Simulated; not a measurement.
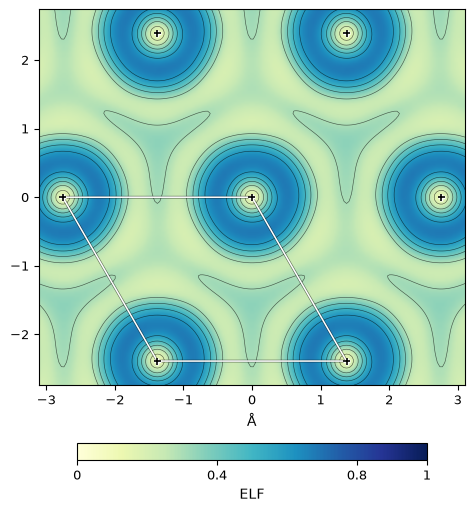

The electron localisation function on a plane through atoms (crosses mark nuclei in the plane).

These are results of Kohn-Sham DFT of a periodic cell, PBE0, built-in PAW, not measurements.

Candidates:
A. C, a = 4.23 Å, b = 2.44 Å, c = 3.74 Å, α = 90.00°, β = 111.49°, γ = 90.00°. Space group C2/m; a cell that goes back to a database of computed crystals (as listed there, or changed since), not necessarily the ambient phase; computed pressure about 4 GPa in this cell.
B. Ru, a = 2.76 Å, b = 2.76 Å, c = 4.37 Å, α = 90.00°, β = 90.00°, γ = 120.00°. Space group P6₃/mmc; computed pressure about −25 GPa in this cell.

**Which candidate gave the map?**

Candidate B: Ru on the (001) plane of the conventional cell, which holds Ru. Ru–Ru (2.76 Å): the ELF is about 0.30 at the midpoint.

Timing: of two timed runs behind this (PBE0 single point; inputs of 2 atoms), the shorter took 5.6 s of wall time and the longer 14 s, on 2 threads of Arm Neoverse V1. The hosts were shared, and the program was a development build.
